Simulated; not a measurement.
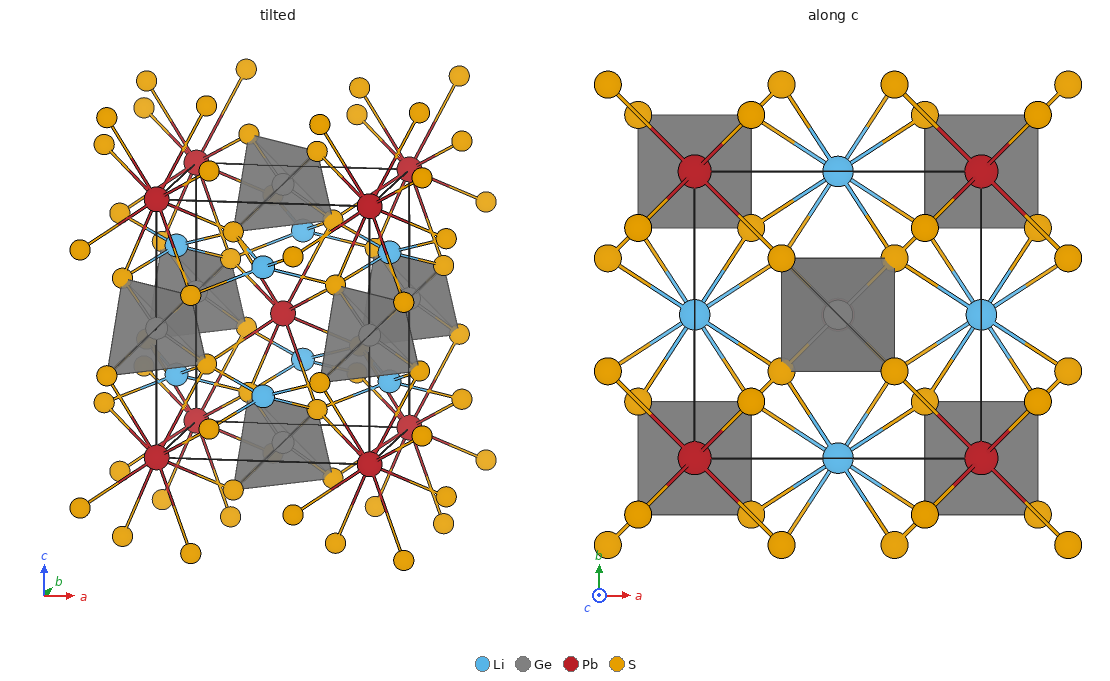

Shown here is a polyhedral view of the crystal, taken slightly off an axis and along the c axis. Lines trace the edges of the conventional unit cell. Some atoms of the next cells are drawn as well.

Li2GePbS4, space group I-42m (No. 121), a = 6.519 Å, b = 6.519 Å, c = 7.883 Å, α = 90.00°, β = 90.00°, γ = 90.00°. Origin of the cell: a structure listed in the Materials Project. Earlier steps of the study may have refined or changed the cell and positions. It went into a calculation with the program.

This one geometry was computed with an electronic-structure code (DFT, plane waves, PAW) at five levels of theory: PBE, PBE with spin-orbit coupling, r2SCAN, PBE0 and HSE06. It was relaxed beforehand with r2SCAN.

Which level gives the highest pressure at this volume, and what does that say about its equilibrium volume?

Answer. Highest: PBE (1.3 GPa) and PBE with spin-orbit coupling (1.3 GPa), which points to the largest equilibrium volume. Lowest, with the smallest volume: r2SCAN (0.0 GPa), PBE0 (-0.3 GPa) and HSE06 (-0.2 GPa). Levels within 0.5 GPa of each other can't be told apart.

How does the band gap change with the level of theory?

Answer. PBE with spin-orbit coupling: a gap of 1.43 eV, indirect; PBE: a gap of 2.29 eV, indirect; r2SCAN: a gap of 2.63 eV, indirect; HSE06: a gap of 3.06 eV, indirect; PBE0: a gap of 3.71 eV, indirect.

Collect the results in a table.

Answer.
| level | cutoff (eV) | k-mesh of the run's cell | gap (eV) | pressure (GPa) |
| --- | --- | --- | --- | --- |
| PBE | 420 | 6×6×6 | 2.29 | 1.3 |
| PBE with spin-orbit coupling | 420 | 6×6×6 | 1.43 | 1.3 |
| r2SCAN | 500 | 6×6×6 | 2.63 | 0.0 |
| PBE0 | 420 | 4×4×4 | 3.71 | -0.3 |
| HSE06 | 420 | 4×4×4 | 3.06 | -0.2 |

Gaps are taken on the k-mesh, the band path or extra points of each run.

Cost: 5 timed runs behind this (inputs of 8 atoms) took 5 to 93 s of wall time each (median 20 s), on 4 threads of Intel Xeon 6975P-C (Granite Rapids). Among them: PBE band structure, 5 s; r2SCAN single point, 6.3 s; HSE06 single point, 92 s; PBE0 single point, 93 s. Launch command: `dft run input.yaml --threads 4 --pin off --max-ram 5529MiB --backend cpu --events-out ev --progress --plain --runs-dir out`. The times give a sense of scale, and aren't a controlled comparison. The hosts were shared, so the times are rough. The program was a development build.
